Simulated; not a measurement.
# Ca2Cu6P5: what the fields show

Input

```
crystal:
  lattice:
    - [-2.0075380402, 2.0075380402, 12.3451401881]
    - [2.0075380402, -2.0075380402, 12.3451401881]
    - [2.0075380402, 2.0075380402, -12.3451401881]
  atoms:
    - { symbol: Ca, position: [0.649147239, 0.649147239, 0.0] }
    - { symbol: Ca, position: [0.350852761, 0.350852761, 0.0] }
    - { symbol: Cu, position: [0.75, 0.25, 0.5] }
    - { symbol: Cu, position: [0.9461546454, 0.4461546454, 0.5] }
    - { symbol: Cu, position: [0.4461546454, 0.9461546454, 0.5] }
    - { symbol: Cu, position: [0.0538453546, 0.5538453546, 0.5] }
    - { symbol: Cu, position: [0.5538453546, 0.0538453546, 0.5] }
    - { symbol: Cu, position: [0.25, 0.75, 0.5] }
    - { symbol: P, position: [0.8023579212, 0.8023579212, 0.0] }
    - { symbol: P, position: [0.5, 0.5, 0.0] }
    - { symbol: P, position: [0.1976420788, 0.1976420788, 0.0] }
    - { symbol: P, position: [0.8943857002, 0.8943857002, 0.0] }
    - { symbol: P, position: [0.1056142998, 0.1056142998, 0.0] }
basis:
  ecutwfc: 420
kpoints:
  mp_grid: { grid: [12, 12, 12] }
hamiltonian:
  xc: pbe
scf:
  occupations: { method: fermi_dirac, width: 0.15 }
output:
  forces: true
  stress: true
  eigenvalues: true
  write_density: true
  write_potential: true
  elf: true
  volumetric_format: npy
relax:
  adjacent_minimum: "off"
  f_tol: 0.001
  max_steps: 60
  cell: { stress_tol: 0.01 }
```

Run with:

```sh
dft run input.yaml --threads 4 --pin off --max-ram 10240MiB --backend cpu --events-out ev --progress --plain --runs-dir out
```

Below, planes, directions and counts refer to the conventional cell (a = 4.01 Å, b = 4.01 Å, c = 24.72 Å, α = 90.00°, β = 90.00°, γ = 90.00°).

The fields are those of the relaxed geometry.

Space group I4/mmm; a structure from a database of computed crystals, not necessarily the ambient phase; computed without spin polarisation.

The calculation used DFT PBE, scalar-relativistic, plane waves, PAW.

The density is the valence pseudo-density of a PAW calculation; it isn't the true density close to the nuclei.

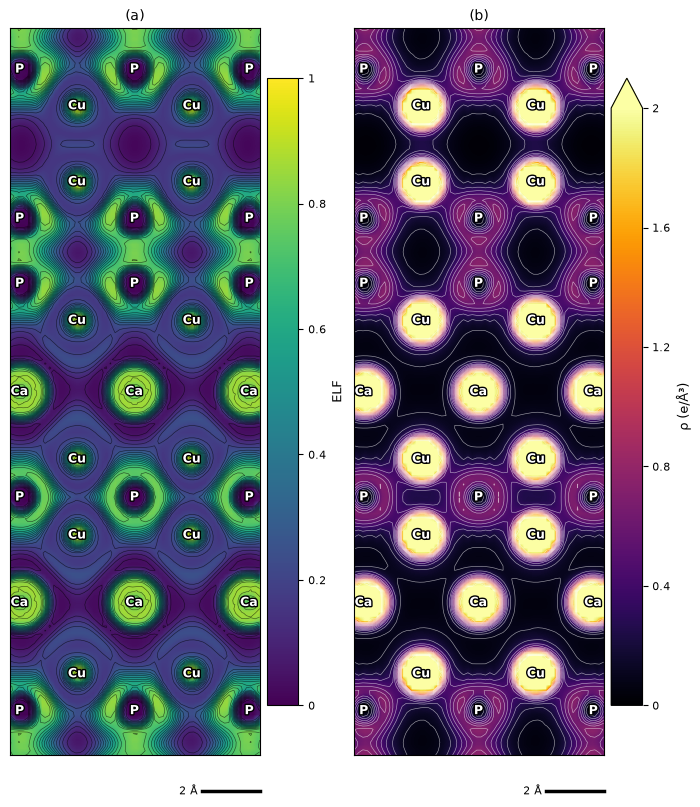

Figure 1. (a) electron localisation function; (b) valence pseudo-density on the (100) plane of the conventional cell.

**Read the bonding off the picture.**

The plane passes through Ca, Cu and P nuclei. P–P (2.28 Å): the density is about 0.65 e/Å³ at the midpoint; the ELF peaks at about 0.80 between the atoms. Cu–P (2.39 Å): the density is about 0.44 e/Å³ at the midpoint; the ELF peaks at about 0.85 in the valence shell of P, 0.8 Å from its nucleus, and is about 0.45 at the midpoint. Ca–Cu (3.10 Å): ρ is about 0.11 e/Å³ halfway; the ELF is about 0.15 at the midpoint; no localised pair shows between them. Ca–Cu (3.20 Å): ρ is about 0.1 e/Å³ halfway; the ELF is about 0.15 at the midpoint (no localised pair shows between them). Between the atoms the lowest density in this plane is 0.03 e/Å³. The features right at Ca and Cu lie inside the PAW spheres, where the map follows smoothed inner orbitals and isn't to be read closely.

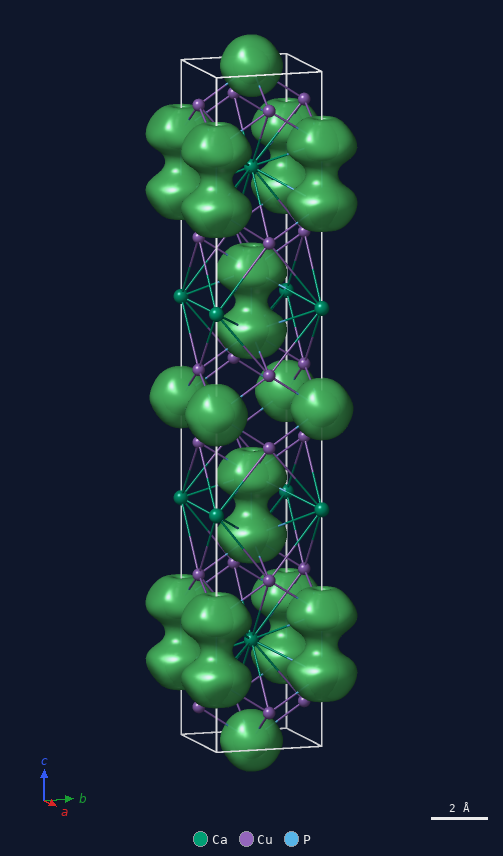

Figure 2. Isosurface of the ELF at 0.65 (green), seen slightly off an axis. Only the valence region is drawn (cores and ρ < 0.01 e/Å³ removed). Sticks mark near contacts.

**Identify the bonds, lone pairs and shells in this picture.**

The ELF exceeds this value in four regions between bonded P–P atoms and two regions wrapped around P (the valence shell of each), counted in one cell of 26 atoms. Regions shared between cells count once. Along the contacts the grid gives the following. Cu–P (2.38 Å): the ELF peaks at about 0.85 in the valence shell of P, 0.8 Å from its nucleus, and is about 0.45 at the midpoint.

**Does the calculation make it a metal, or give it a gap?**

It has no gap at the Fermi level in this calculation.

Cost: the PBE cell relaxation behind this (13 atoms in its input) took 7.4 min of wall time on 4 threads of Arm Neoverse V1, with a peak memory of 2.3 GiB. The host was shared with other jobs. The program was a development build.
